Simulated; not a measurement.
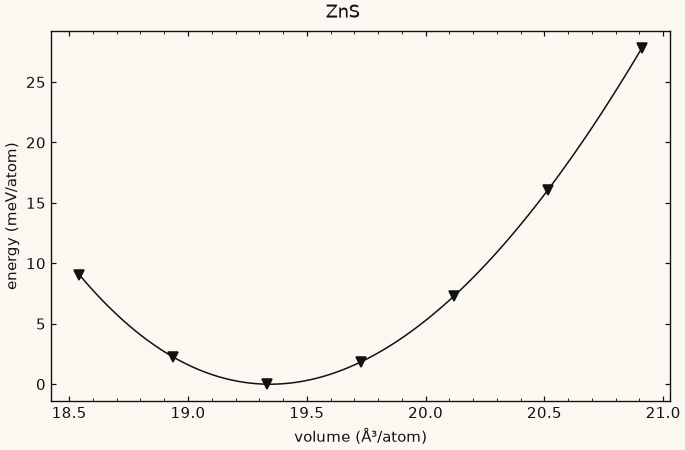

Plotted: energy against volume for ZnS, space group F-43m (No. 216).

Structure:
```
Zn S
1.0
     0.00000    2.70200    2.70200
     2.70200    0.00000    2.70200
     2.70200    2.70200    0.00000
Zn S
1 1
Direct
  0.75000 0.75000 0.75000
  0.00000 0.00000 0.00000
```

Calculation: plane-wave DFT, no spin polarisation; energies at scaled volumes of the given cell, shape and fractions fixed, counted from the fit's minimum, third-order Birch-Murnaghan fit. Level: r2SCAN with D4.

k mesh 9×9×9; occupations Fermi–Dirac; smearing width 0.05 eV; potentials built-in PAW; wave cutoff 500 eV; density cutoff 2000 eV.

From this curve and the settings, what does the calculation give for the pressure at the same points?

The pressure falls from 3.75 GPa at volume 18.54 Å³/atom to −5.31 GPa at 20.91 Å³/atom, and changes sign near 19.34 Å³/atom.

```csv
volume (Å³/atom),pressure (GPa)
18.54,3.75
18.94,1.80
19.33,0.05
19.73,-1.51
20.12,-2.92
20.52,-4.18
20.91,-5.31
```

The r2SCAN+D4 equation of state behind this (2 atoms in its input) took 16 s of wall time on 2 threads of Arm Neoverse V2. The host was shared with other jobs. The program was a development build.
